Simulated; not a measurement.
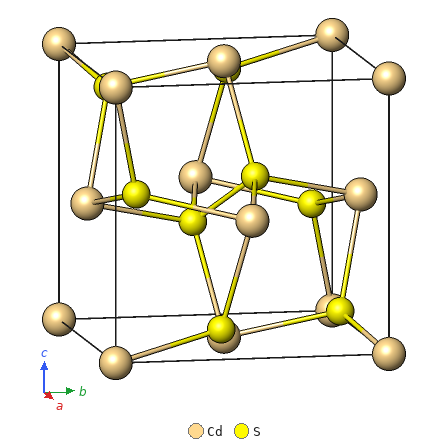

System: CdS₂, space group Pa-3 (No. 205). The picture shows the conventional cell.

Structure:
```
Cd S
1.0
     6.40269    0.00000    0.00000
     0.00000    6.40269    0.00000
     0.00000    0.00000    6.40269
Cd S
4 8
Cartesian
  3.2013 3.2013 0.0000
  3.2013 0.0000 3.2013
  0.0000 3.2013 3.2013
  0.0000 0.0000 0.0000
  0.6047 5.7980 2.5966
  5.7980 2.5966 0.6047
  2.5966 0.6047 5.7980
  3.8061 3.8061 3.8061
  5.7980 0.6047 3.8061
  0.6047 3.8061 5.7980
  3.8061 5.7980 0.6047
  2.5966 2.5966 2.5966
```

Calculation: infrared-active and silent optical phonons at the zone centre of an insulator with atoms at rest in the given cell, intensity summed over the level, zero macroscopic field, imaginary frequencies are negative; PAW. Level: PBE, no spin polarisation.

- wave cutoff: 420 eV
- k mesh: 4×4×4
- occupations: fixed
- pressure: 0 GPa

Describe the result: the infrared spectrum of the zone-centre phonons.

The strongest infrared line is at 135.7 cm⁻¹, followed by 174.4 (29 % of it) and 213.6 (10 % of it).

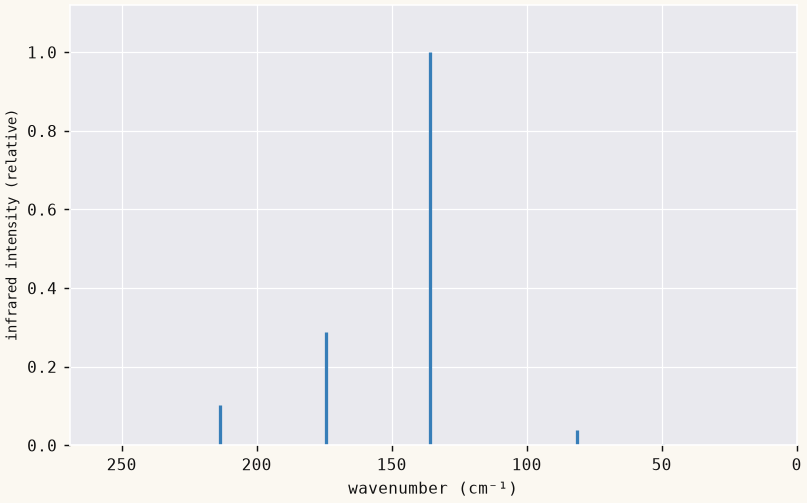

The spectrum is scaled to its strongest line. These are zero-field (TO) frequencies; inactive modes don't show.

Limits of the calculation: response not fully shown to be converged on the k mesh.

The PBE phonon run behind this took 17 min (wall time) on one thread of Intel Xeon at 2.7 GHz, with a peak memory of 2.5 GiB. Command: `dft run input.yaml --threads 1 --pin off --max-ram 2560MiB --backend cpu --events-out ev --progress --plain --runs-dir out`. The host was shared, and the program was a development build.
